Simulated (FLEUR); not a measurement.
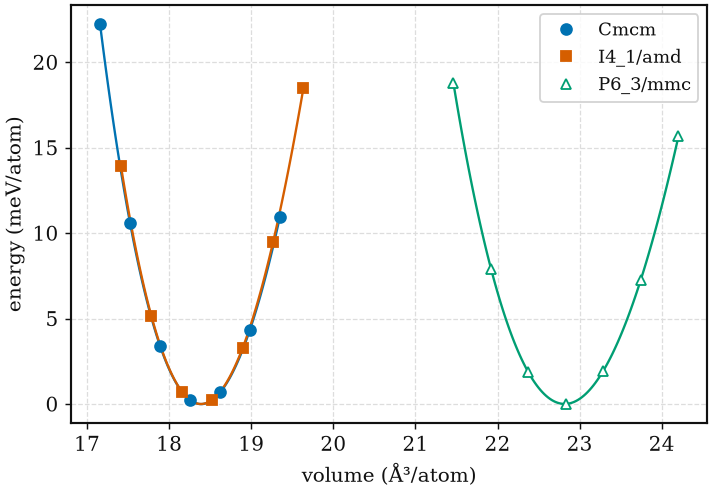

The plot gives the computed energy against volume, with one curve for each structure, for Ge. Each energy curve has its own zero, so the curves don't rank the structures.

Method: all-electron LAPW DFT, no spin polarisation; energies at scaled volumes of the given cell, shape and fractions fixed, counted from the fit's minimum, third-order Birch-Murnaghan fit (FLEUR MaX-R8.1 (later development tree)). Level: PBEsol.

- occupations: Fermi–Dirac
- smearing width: 0.05 eV
- potentials: all electron

Settings that differ: Cmcm: k mesh 10×10×6; I4_1/amd: k mesh 11×11×11; P6_3/mmc: k mesh 8×8×4.

Order the curves by fitted bulk modulus, smallest first.

Answer. P6_3/mmc 66.6, Cmcm 76.6, I4_1/amd 78.5 GPa.

Keep in mind: the atomic fractions, and in a volume scan the shape, are frozen while scaling, which makes layered, chain and framework solids too stiff.

The computed values:

Cmcm:
```json
{"volume (Å³/atom)": "17.16", "energy (meV/atom)": "22.22"}
{"volume (Å³/atom)": "17.52", "energy (meV/atom)": "10.60"}
{"volume (Å³/atom)": "17.89", "energy (meV/atom)": "3.41"}
{"volume (Å³/atom)": "18.25", "energy (meV/atom)": "0.24"}
{"volume (Å³/atom)": "18.62", "energy (meV/atom)": "0.68"}
{"volume (Å³/atom)": "18.98", "energy (meV/atom)": "4.34"}
{"volume (Å³/atom)": "19.35", "energy (meV/atom)": "10.95"}
```

I4_1/amd:
```json
{"volume (Å³/atom)": "17.41", "energy (meV/atom)": "13.92"}
{"volume (Å³/atom)": "17.78", "energy (meV/atom)": "5.15"}
{"volume (Å³/atom)": "18.15", "energy (meV/atom)": "0.73"}
{"volume (Å³/atom)": "18.52", "energy (meV/atom)": "0.26"}
{"volume (Å³/atom)": "18.89", "energy (meV/atom)": "3.27"}
{"volume (Å³/atom)": "19.27", "energy (meV/atom)": "9.47"}
{"volume (Å³/atom)": "19.64", "energy (meV/atom)": "18.51"}
```

P6_3/mmc:
```json
{"volume (Å³/atom)": "21.46", "energy (meV/atom)": "18.79"}
{"volume (Å³/atom)": "21.92", "energy (meV/atom)": "7.89"}
{"volume (Å³/atom)": "22.38", "energy (meV/atom)": "1.86"}
{"volume (Å³/atom)": "22.83", "energy (meV/atom)": "0.03"}
{"volume (Å³/atom)": "23.29", "energy (meV/atom)": "1.95"}
{"volume (Å³/atom)": "23.75", "energy (meV/atom)": "7.26"}
{"volume (Å³/atom)": "24.20", "energy (meV/atom)": "15.67"}
```
